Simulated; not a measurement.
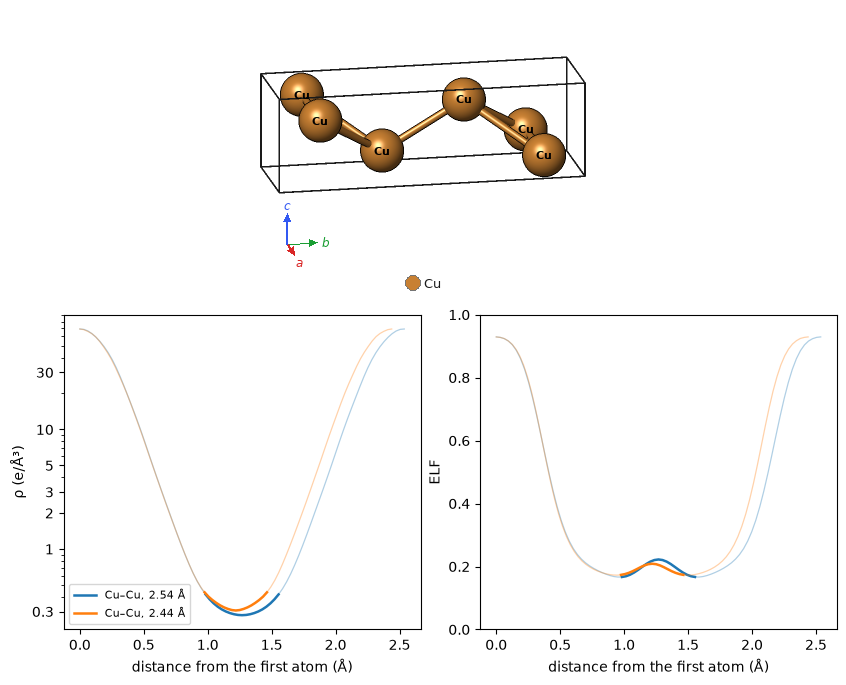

The picture shows: Cu. Valence pseudo-density and electron localisation function along straight lines between neighbouring atoms. Thin, pale parts lie inside the atomic spheres. The structure is drawn too.

Space group Cmcm; a cell that goes back to a database of computed crystals (as listed there, or changed since), not necessarily the ambient phase; computed without spin polarisation.

Level of theory: DFT r2SCAN, scalar-relativistic, plane waves, PAW.

The density is the valence pseudo-density of a PAW calculation; it isn't the true density close to the nuclei.

```xyz
4
Lattice="2.4386 0.0000 0.0000 0.0000 7.9552 0.0000 0.0000 0.0000 2.4771" Properties=species:S:1:pos:R:3 pbc="T T T"
Cu    0.0000    6.8905    0.6193
Cu    1.2193    2.9129    0.6193
Cu    0.0000    1.0647    1.8578
Cu    1.2193    5.0423    1.8578
```

### Compare the contacts.

Cu–Cu (2.54 Å): the density is about 0.28 e/Å³ at the midpoint; the ELF is about 0.20 at the midpoint (no shared electron pair shows on this line).
Cu–Cu (2.44 Å): the density is about 0.31 e/Å³ at the midpoint; the ELF is about 0.20 at the midpoint: no localised pair shows between them.

Cost: a run of the r2SCAN single point behind this (2 atoms in its input) took 83 s of wall time on one thread of Intel Xeon at 2.5 GHz (Skylake/Cascade Lake), with a peak memory of 0.61 GiB. The command was `dft run input.yaml --threads 1 --pin off --max-ram 2560MiB --backend cpu --events-out ev --progress --plain --runs-dir out`. The host was shared, so the time is rough. The program was a development build.
